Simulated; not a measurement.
Run report: Ti$_{12}$HO$_{24}$, geometry relaxation (part 2 of 5)

The same run, continued: Ti$_{12}$HO$_{24}$ (slab, 37 atoms in the cell); DFT PBE+D3(BJ), scalar-relativistic, plane waves, PAW, spin-polarised; cutoff 420 eV, 4×5×1 k-mesh, Gaussian smearing of 0.05 eV, collinear spins. The structure derives from an entry of the Crystallography Open Database. The input holds or restrains some coordinates.

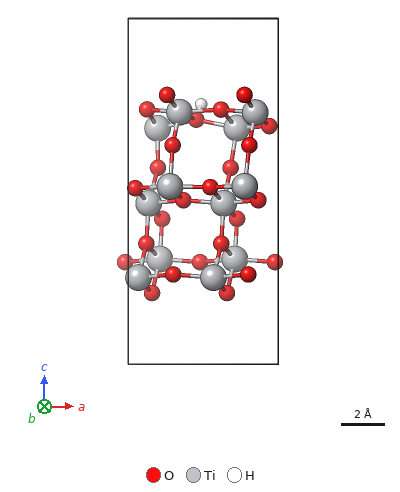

*The geometry at step 9 of the log (ball-and-stick view of the cell of the calculation, with the vacuum cut short, along the b axis).*

## Log, continued
```
SCF iter   1: F=—  HF=-43680.389833 eV  |F-HF|=—  |Δ(HF+E_count)|=         —  Δρ=1.39e-3 (↑1.39e-3 ↓1.20e-3)  dr2=1.59e-1  dr2_m=2.51e-3  M=0.921 μB ∫|m|=0.972 μB  β_m=1.20  ethr=5.37e-5  p=0.030 e·Å  D=4.96e-3 V/Å  ΔV_dip=-0.14 eV  dr2_dipole=3.95e-2  V_vac-E_F(+/−)=4.64/4.78 eV  ⟨swp⟩=1.5  Hψ=10172  notcnv=0  defer=661
efield: sawtooth ramp at fractional position 0.9147 (handed on by an earlier solve), width 0.1000; the density the first Hamiltonian is built on has a dipole p = 0.030 e·Å; the dipole correction subtracts the counter field D = 4.96e-3 V/Å, which shifts the + side's vacuum level by -0.14 eV against the − side's; the planar-averaged density in the ramp window peaks in size at 4.2e-6 e/Å³
preconditioner: auto → LDOS  [metal: Δε(μ)=0.015 eV  Ē_g=9.507 eV  σ=0.050 eV  W_gap=0.17  n_scr=190 (ndim 8)  ℏωp=15.5 eV  f_vac=0.605  D(μ)=7.27/eV (n_scr^D=18)]
spin=Collinear: LDOS preconditioning applied to the charge; magnetization (m = ρ↑ − ρ↓) channel mixes plain (no charge-response kernel on spin).
SCF iter   2: F=—  HF=-43680.377040 eV  |F-HF|=—  |Δ(HF+E_count)|=   1.28e-2  Δρ=1.13e-3 (↑1.13e-3 ↓8.43e-4)  dr2=1.57e-1  dr2_m=6.19e-4  M=0.948 μB ∫|m|=1.003 μB  β_m=0.48  ethr=5.37e-5  p=0.019 e·Å  D=3.04e-3 V/Å  ΔV_dip=-0.09 eV  dr2_dipole=4.89e-2  V_vac-E_F(+/−)=4.70/4.79 eV  ⟨swp⟩=2.1  Hψ=4987  notcnv=0  defer=661
density mixer auto → msr1: a metal under ldos (density of states about μ 0.52 of a free-electron gas's, 190 screened modes)
SCF iter   3: F=—  HF=-43680.365636 eV  |F-HF|=—  |Δ(HF+E_count)|=   1.14e-2  Δρ=5.88e-4 (↑5.53e-4 ↓5.88e-4)  dr2=6.03e-2  dr2_m=6.12e-5  M=0.916 μB ∫|m|=0.972 μB  β_m=0.63  ethr=5.37e-5  p=0.000 e·Å  D=3.69e-5 V/Å  ΔV_dip=-0.00 eV  dr2_dipole=1.89e-2  V_vac-E_F(+/−)=4.76/4.76 eV  ⟨swp⟩=2.0  Hψ=3391  notcnv=0  defer=661
SCF iter   4: F=—  HF=-43680.371267 eV  |F-HF|=—  |Δ(HF+E_count)|=   5.63e-3  Δρ=7.90e-4 (↑7.90e-4 ↓6.00e-4)  dr2=3.08e-2  dr2_m=1.35e-3  M=0.804 μB ∫|m|=0.863 μB  β_m=0.47  ethr=2.09e-5  p=-0.010 e·Å  D=-1.62e-3 V/Å  ΔV_dip=0.05 eV  dr2_dipole=2.69e-3  V_vac-E_F(+/−)=4.77/4.73 eV  ⟨swp⟩=2.0  Hψ=5444  notcnv=0  defer=666
SCF iter   5: F=—  HF=-43680.368813 eV  |F-HF|=—  |Δ(HF+E_count)|=   2.45e-3  Δρ=5.41e-4 (↑5.41e-4 ↓2.35e-4)  dr2=1.10e-2  dr2_m=1.07e-3  M=0.803 μB ∫|m|=0.860 μB  β_m=0.64  ethr=1.06e-5  p=-0.012 e·Å  D=-2.04e-3 V/Å  ΔV_dip=0.06 eV  dr2_dipole=3.29e-3  V_vac-E_F(+/−)=4.77/4.71 eV  ⟨swp⟩=2.0  Hψ=4866  notcnv=0  defer=662
SCF iter   6: F=—  HF=-43680.370278 eV  |F-HF|=—  |Δ(HF+E_count)|=   1.46e-3  Δρ=4.97e-4 (↑4.97e-4 ↓3.17e-4)  dr2=1.06e-2  dr2_m=4.66e-4  M=0.806 μB ∫|m|=0.860 μB  β_m=0.53  ethr=3.80e-6  p=-0.004 e·Å  D=-7.28e-4 V/Å  ΔV_dip=0.02 eV  dr2_dipole=6.38e-4  V_vac-E_F(+/−)=4.76/4.73 eV  ⟨swp⟩=2.0  Hψ=5454  notcnv=0  defer=658
SCF iter   7: F=—  HF=-43680.369786 eV  |F-HF|=—  |Δ(HF+E_count)|=   4.92e-4  Δρ=3.23e-4 (↑3.23e-4 ↓1.79e-4)  dr2=3.56e-3  dr2_m=2.15e-4  M=0.815 μB ∫|m|=0.867 μB  β_m=0.47  ethr=3.68e-6  p=-0.007 e·Å  D=-1.17e-3 V/Å  ΔV_dip=0.03 eV  dr2_dipole=4.78e-4  V_vac-E_F(+/−)=4.75/4.72 eV  ⟨swp⟩=2.0  Hψ=5713  notcnv=0  defer=656
SCF iter   8: F=—  HF=-43680.369487 eV  |F-HF|=—  |Δ(HF+E_count)|=   2.99e-4  Δρ=2.15e-4 (↑2.15e-4 ↓1.33e-4)  dr2=2.00e-3  dr2_m=5.30e-5  M=0.811 μB ∫|m|=0.860 μB  β_m=0.48  ethr=1.23e-6  p=-0.003 e·Å  D=-5.01e-4 V/Å  ΔV_dip=0.01 eV  dr2_dipole=1.69e-4  V_vac-E_F(+/−)=4.74/4.73 eV  ⟨swp⟩=2.0  Hψ=5011  notcnv=0  defer=656
SCF iter   9: F=—  HF=-43680.369601 eV  |F-HF|=—  |Δ(HF+E_count)|=   1.14e-4  Δρ=1.51e-4 (↑1.51e-4 ↓1.20e-4)  dr2=1.14e-3  dr2_m=7.82e-6  M=0.814 μB ∫|m|=0.863 μB  β_m=0.41  ethr=6.92e-7  p=-0.003 e·Å  D=-5.06e-4 V/Å  ΔV_dip=0.01 eV  dr2_dipole=4.78e-5  V_vac-E_F(+/−)=4.74/4.73 eV  ⟨swp⟩=2.0  Hψ=4650  notcnv=0  defer=656
SCF iter  10: F=—  HF=-43680.369610 eV  |F-HF|=—  |Δ(HF+E_count)|=   9.26e-6  Δρ=8.98e-5 (↑8.07e-5 ↓8.98e-5)  dr2=3.85e-4  dr2_m=9.85e-7  M=0.821 μB ∫|m|=0.870 μB  β_m=0.47  ethr=3.96e-7  p=-0.003 e·Å  D=-4.79e-4 V/Å  ΔV_dip=0.01 eV  dr2_dipole=6.60e-6  V_vac-E_F(+/−)=4.74/4.73 eV  ⟨swp⟩=1.9  Hψ=4182  notcnv=0  defer=656
SCF iter  11: F=—  HF=-43680.369634 eV  |F-HF|=—  |Δ(HF+E_count)|=   2.36e-5  Δρ=7.36e-5 (↑5.98e-5 ↓7.36e-5)  dr2=2.29e-4  dr2_m=3.02e-6  M=0.822 μB ∫|m|=0.871 μB  β_m=0.51  ethr=1.33e-7  p=-0.004 e·Å  D=-5.97e-4 V/Å  ΔV_dip=0.02 eV  dr2_dipole=7.68e-6  V_vac-E_F(+/−)=4.75/4.73 eV  ⟨swp⟩=2.0  Hψ=4971  notcnv=0  defer=656
SCF iter  12: F=—  HF=-43680.369715 eV  |F-HF|=—  |Δ(HF+E_count)|=   8.10e-5  Δρ=6.89e-5 (↑6.89e-5 ↓6.61e-5)  dr2=2.41e-4  dr2_m=1.58e-6  M=0.824 μB ∫|m|=0.873 μB  β_m=0.38  ethr=7.93e-8  p=-0.005 e·Å  D=-7.60e-4 V/Å  ΔV_dip=0.02 eV  dr2_dipole=8.87e-7  V_vac-E_F(+/−)=4.75/4.73 eV  ⟨swp⟩=2.0  Hψ=5012  notcnv=0  defer=656
iter 13 did not close the SCF: its close was put off for a magnetic moment that had not settled (scf_convergence_deferred on its scf_iter line)
SCF iter  13: F=-43680.369706 eV  HF=-43680.369716 eV  |F-HF|=1.04e-5  |Δ(HF+E_count)|=   1.37e-6  Δρ=3.65e-5 (↑3.56e-5 ↓3.65e-5)  dr2=5.73e-5  dr2_m=1.24e-6  M=0.824 μB ∫|m|=0.874 μB  β_m=0.41  ethr=2.72e-8  p=-0.005 e·Å  D=-8.78e-4 V/Å  ΔV_dip=0.02 eV  dr2_dipole=1.05e-8  V_vac-E_F(+/−)=4.75/4.73 eV  ⟨swp⟩=17.1  Hψ=36591  notcnv=0
iter 14 did not close the SCF: its close was put off for a magnetic moment that had not settled (scf_convergence_deferred on its scf_iter line)
SCF iter  14: F=-43680.369718 eV  HF=-43680.369720 eV  |F-HF|=1.46e-6  |Δ(HF+E_count)|=   3.68e-6  Δρ=3.16e-5 (↑2.74e-5 ↓3.16e-5)  dr2=3.63e-5  dr2_m=5.42e-7  M=0.825 μB ∫|m|=0.875 μB  β_m=0.42  ethr=1.98e-8  p=-0.006 e·Å  D=-9.25e-4 V/Å  ΔV_dip=0.03 eV  dr2_dipole=3.97e-10  V_vac-E_F(+/−)=4.76/4.73 eV  ⟨swp⟩=10.2  Hψ=30912  notcnv=0
SCF iter  15: F=-43680.369724 eV  HF=-43680.369722 eV  |F-HF|=1.81e-6  |Δ(HF+E_count)|=   2.19e-6  Δρ=2.75e-5 (↑2.32e-5 ↓2.75e-5)  dr2=2.61e-5  dr2_m=2.40e-7  M=0.825 μB ∫|m|=0.875 μB  ethr=1.26e-8  p=-0.006 e·Å  D=-9.50e-4 V/Å  ΔV_dip=0.03 eV  dr2_dipole=1.34e-8  V_vac-E_F(+/−)=4.76/4.73 eV  ⟨swp⟩=9.8  Hψ=29868  notcnv=0
SCF 2 converged in 15 iterations: F = -43680.369724 eV  dr2 = 2.61e-5
[... from here on the iterations of each SCF are left out, up to the last one ...]
relax step   2: F+E_penalty+E_count = -43680.36972386 eV  Δ(F+E_penalty+E_count) = -1.112e-1 eV  max|allowed force component| = 5.728e-1 eV/Å  Δτ_max = 0.0664 Å  (15 SCF iters, dr2 threshold 7.87e-5 eV, accepted)
[... from here on the SCF iterations and repeated set-up lines of each step are left out, up to the last step ...]
SCF 3 converged in 24 iterations: F = -43680.432718 eV  dr2 = 9.54e-7
relax step   3: F+E_penalty+E_count = -43680.43271787 eV  Δ(F+E_penalty+E_count) = -6.299e-2 eV  max|allowed force component| = 7.463e-1 eV/Å  Δτ_max = 0.0549 Å  (24 SCF iters, dr2 threshold 2.05e-5 eV, accepted)
SCF 4 converged in 14 iterations: F = -43680.658434 eV  dr2 = 3.49e-6
relax step   4: F+E_penalty+E_count = -43680.65843413 eV  Δ(F+E_penalty+E_count) = -2.257e-1 eV  max|allowed force component| = 2.550e0 eV/Å  Δτ_max = 0.1953 Å  (14 SCF iters, dr2 threshold 1.00e-4 eV, accepted)
SCF 5 converged in 17 iterations: F = -43681.511979 eV  dr2 = 9.71e-7
relax step   5: F+E_penalty+E_count = -43681.51197922 eV  Δ(F+E_penalty+E_count) = -8.535e-1 eV  max|allowed force component| = 3.790e0 eV/Å  Δτ_max = 0.1947 Å  (17 SCF iters, dr2 threshold 1.00e-4 eV, accepted)
SCF 6 converged in 10 iterations: F = -43682.328554 eV  dr2 = 1.16e-6
relax step   6: F+E_penalty+E_count = -43682.32855448 eV  Δ(F+E_penalty+E_count) = -8.166e-1 eV  max|allowed force component| = 3.028e0 eV/Å  Δτ_max = 0.1946 Å  (10 SCF iters, dr2 threshold 1.00e-4 eV, accepted)
SCF 7 converged in 10 iterations: F = -43681.965847 eV  dr2 = 8.52e-7
relax step   7: F+E_penalty+E_count = -43681.96584667 eV  Δ(F+E_penalty+E_count) = +3.627e-1 eV  max|allowed force component| = 8.551e0 eV/Å  Δτ_max = 0.1949 Å  (10 SCF iters, dr2 threshold 1.00e-4 eV, rejected (line search))
SCF 8 converged in 19 iterations: F = -43682.681749 eV  dr2 = 5.33e-10
relax step   8: F+E_penalty+E_count = -43682.68174921 eV  Δ(F+E_penalty+E_count) = -3.532e-1 eV  max|allowed force component| = 1.482e0 eV/Å  Δτ_max = 0.0932 Å  (19 SCF iters, accepted)
SCF 9 converged in 9 iterations: F = -43682.788408 eV  dr2 = 9.58e-7
relax step   9: F+E_penalty+E_count = -43682.78840811 eV  Δ(F+E_penalty+E_count) = -1.067e-1 eV  max|allowed force component| = 9.031e-1 eV/Å  Δτ_max = 0.0970 Å  (9 SCF iters, dr2 threshold 1.00e-4 eV, accepted)
SCF 10 converged in 9 iterations: F = -43682.840838 eV  dr2 = 6.26e-7
relax step  10: F+E_penalty+E_count = -43682.84083832 eV  Δ(F+E_penalty+E_count) = -5.243e-2 eV  max|allowed force component| = 7.178e-1 eV/Å  Δτ_max = 0.1500 Å  (9 SCF iters, dr2 threshold 1.00e-4 eV, accepted)
SCF 11 converged in 10 iterations: F = -43682.871361 eV  dr2 = 1.31e-7
relax step  11: F+E_penalty+E_count = -43682.87136147 eV  Δ(F+E_penalty+E_count) = -3.052e-2 eV  max|allowed force component| = 5.309e-1 eV/Å  Δτ_max = 0.1943 Å  (10 SCF iters, dr2 threshold 1.00e-4 eV, accepted)
SCF 12 converged in 8 iterations: F = -43682.883917 eV  dr2 = 8.23e-7
relax step  12: F+E_penalty+E_count = -43682.88391746 eV  Δ(F+E_penalty+E_count) = -1.256e-2 eV  max|allowed force component| = 6.755e-2 eV/Å  Δτ_max = 0.0412 Å  (8 SCF iters, dr2 threshold 1.00e-4 eV, accepted)
SCF 13 converged in 14 iterations: F = -43682.886693 eV  dr2 = 3.26e-10
relax step  13: F+E_penalty+E_count = -43682.88669295 eV  Δ(F+E_penalty+E_count) = -2.775e-3 eV  max|allowed force component| = 6.725e-2 eV/Å  Δτ_max = 0.0386 Å  (14 SCF iters, accepted)
SCF 14 converged in 11 iterations: F = -43682.887396 eV  dr2 = 8.46e-9
relax step  14: F+E_penalty+E_count = -43682.88739553 eV  Δ(F+E_penalty+E_count) = -7.026e-4 eV  max|allowed force component| = 6.291e-2 eV/Å  Δτ_max = 0.0100 Å  (11 SCF iters, accepted)
SCF 15 converged in 6 iterations: F = -43682.887612 eV  dr2 = 3.97e-7
relax step  15: F+E_penalty+E_count = -43682.88761242 eV  Δ(F+E_penalty+E_count) = -2.169e-4 eV  max|allowed force component| = 1.722e-2 eV/Å  Δτ_max = 0.0032 Å  (6 SCF iters, dr2 threshold 3.46e-6 eV, accepted)
iter 1 solved again at ethr=1.38e-10 eV; its pass at ethr=3.10e-3 eV (dr2=4.00e-7 eV) is discarded
SCF iter   1: F=—  HF=-43682.887612 eV  |F-HF|=—  |Δ(HF+E_count)|=         —  Δρ=2.88e-6 (↑2.88e-6 ↓2.87e-6)  dr2=3.98e-7  dr2_m=6.80e-9  M=0.000 μB ∫|m|=0.000 μB  β_m=1.04  ethr=1.38e-10  p=0.098 e·Å  D=1.60e-2 V/Å  ΔV_dip=-0.45 eV  dr2_dipole=4.50e-10  V_vac-E_F(+/−)=4.19/4.65 eV  ⟨swp⟩=1.0  Hψ=9416  notcnv=0
efield: sawtooth ramp at fractional position 0.9147 (handed on by an earlier solve), width 0.1000; the density the first Hamiltonian is built on has a dipole p = 0.098 e·Å; the dipole correction subtracts the counter field D = 1.60e-2 V/Å, which shifts the + side's vacuum level by -0.45 eV against the − side's; the planar-averaged density in the ramp window peaks in size at 4.6e-6 e/Å³
preconditioner: auto → LDOS  [metal: Δε(μ)=0.051 eV  Ē_g=9.685 eV  σ=0.050 eV  W_gap=0.44  n_scr=190 (ndim 8)  ℏωp=15.5 eV  f_vac=0.605  D(μ)=5.27/eV (n_scr^D=14)]
spin=Collinear: LDOS preconditioning applied to the charge; magnetization (m = ρ↑ − ρ↓) channel mixes plain (no charge-response kernel on spin).
SCF iter   2: F=—  HF=-43682.887612 eV  |F-HF|=—  |Δ(HF+E_count)|=   2.51e-7  Δρ=1.94e-6 (↑1.94e-6 ↓1.93e-6)  dr2=2.10e-7  dr2_m=2.13e-10  M=0.000 μB ∫|m|=0.000 μB  β_m=0.25  ethr=1.38e-10  p=0.098 e·Å  D=1.60e-2 V/Å  ΔV_dip=-0.45 eV  dr2_dipole=1.02e-8  V_vac-E_F(+/−)=4.19/4.65 eV  ⟨swp⟩=2.0  Hψ=5496  notcnv=0
density mixer auto → msr1: a metal under ldos (density of states about μ 0.90 of a free-electron gas's, 190 screened modes)
iter 3 did not close the SCF: its close was put off for a magnetic moment that had not settled (scf_convergence_deferred on its scf_iter line)
SCF iter   3: F=-43682.887613 eV  HF=-43682.887612 eV  |F-HF|=6.82e-7  |Δ(HF+E_count)|=   8.61e-8  Δρ=1.23e-6 (↑1.23e-6 ↓1.20e-6)  dr2=6.52e-8  dr2_m=9.36e-10  M=0.000 μB ∫|m|=0.000 μB  β_m=0.46  ethr=3.46e-11  p=0.098 e·Å  D=1.60e-2 V/Å  ΔV_dip=-0.45 eV  dr2_dipole=1.19e-9  V_vac-E_F(+/−)=4.19/4.65 eV  ⟨swp⟩=7.0  Hψ=22862  notcnv=0
SCF iter   4: F=-43682.887613 eV  HF=-43682.887613 eV  |F-HF|=1.50e-7  |Δ(HF+E_count)|=   5.63e-7  Δρ=6.46e-7 (↑6.46e-7 ↓6.38e-7)  dr2=2.09e-8  dr2_m=1.65e-11  M=0.000 μB ∫|m|=0.000 μB  ethr=2.25e-11  p=0.098 e·Å  D=1.60e-2 V/Å  ΔV_dip=-0.45 eV  dr2_dipole=2.80e-10  V_vac-E_F(+/−)=4.19/4.65 eV  ⟨swp⟩=6.5  Hψ=23448  notcnv=0
the starting moments were not kept: the SCF closed with an absolute magnetisation of 1.9e-5 μB, where they sum to 1 μB in size (1 site). That is at most 0.1 of that sum. Measured as dr2_m measures the in/out step, that magnetisation stands 3.6e-11 eV from none, at or under the dr2_threshold of 1.0e-7 eV: it is no larger than a step whose dr2_m would equal this threshold.
SCF 16 converged in 4 iterations: F = -43682.887613 eV  dr2 = 2.09e-8
relax step  16: F+E_penalty+E_count = -43682.88761271 eV  Δ(F+E_penalty+E_count) = -2.929e-7 eV  max|allowed force component| = 1.722e-2 eV/Å  Δτ_max = 0.0000 Å  (4 SCF iters, accepted)
```

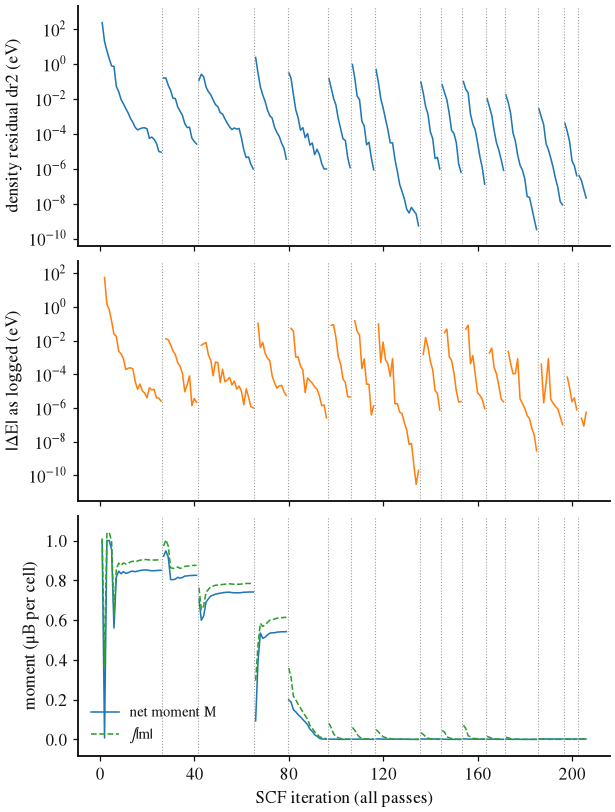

*Convergence of the self-consistent field: density residual dr2, size of the energy change and magnetic moment against the SCF iteration. The dotted lines part the SCF passes of the relaxation: geometry steps, rejected trials and re-solves on a re-selected basis.*

The 16 passes take 4 to 26 iterations each, 206 in all. The net moment goes from 1.0 to 0.0 μB per cell, and ∫|m| falls to zero.

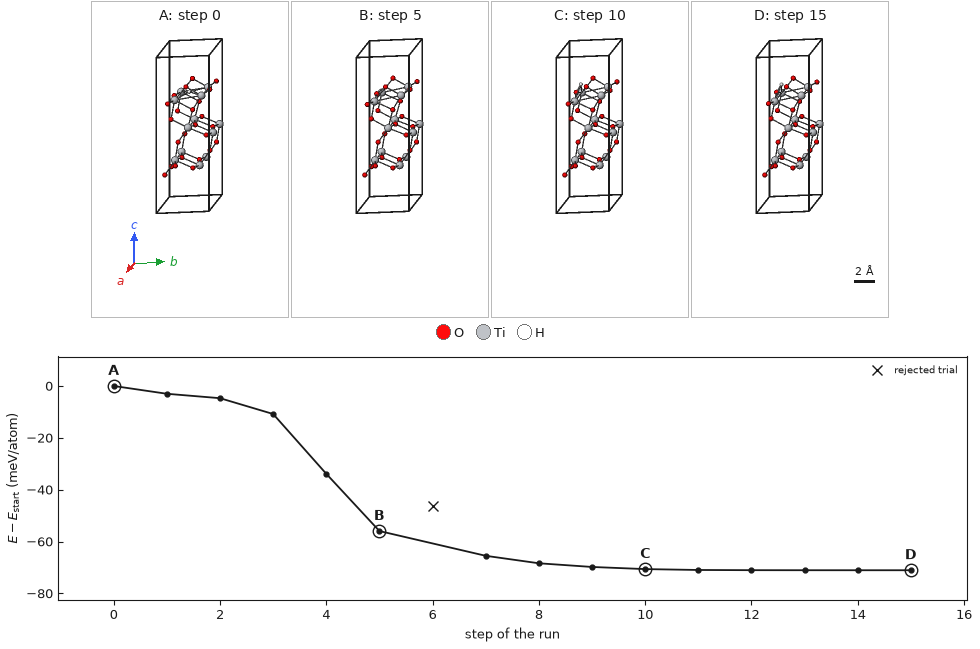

*Frames of the restrained relaxation (ball-and-stick view of the cell of the calculation, with the vacuum cut short (origin shifted), seen slightly off an axis) above the curves, on which the letters mark them (the first geometry is step 0 here and step 1 in the log).*

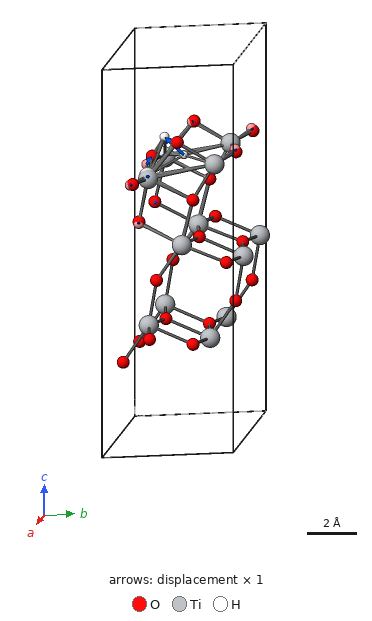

*Start (faint) and end (solid) with the displacements as blue arrows, at true length (ball-and-stick view of the cell of the calculation, with the vacuum cut short (origin shifted), seen slightly off an axis).*

H37 moves most: 1.09 Å. Largest moves by element: H 1.09 Å, O 0.43 Å, Ti 0.16 Å. The cell doesn't change. Distances before and after: Ti34–H37 2.490 → 3.149 Å, O29–H37 1.628 → 0.983 Å, Ti33–H37 2.490 → 3.133 Å, O23–Ti27 2.080 → 1.909 Å. New near contacts form: O29–H37 (1.63 → 0.98 Å). Among the angles that change: O29–Ti33–O35 168.6° → 156.7°, O25–Ti33–O29 104.5° → 113.0°, Ti27–O29–Ti28 157.4° → 149.9°. The energy falls by 71.1 meV per atom in 15 geometry steps. The largest force component left free by the constraints goes from 1.1 to 0.017 eV/Å. The line search rejected the trial step at point 6 (counted from 0) and went back. (Atoms are counted from 1 in the order of the input.)

Time and hardware: a run of the PBE+D3(BJ) relaxation behind this (37 atoms in its input) took 89 min of wall time on 8 threads of Arm Neoverse N1, with a peak memory of 8.5 GiB. The command was `dft run input.yaml --threads 8 --pin off --max-ram 22528MiB --backend cpu --events-out ev --progress --plain --runs-dir out`. The host was shared with other jobs. The program was a development build.
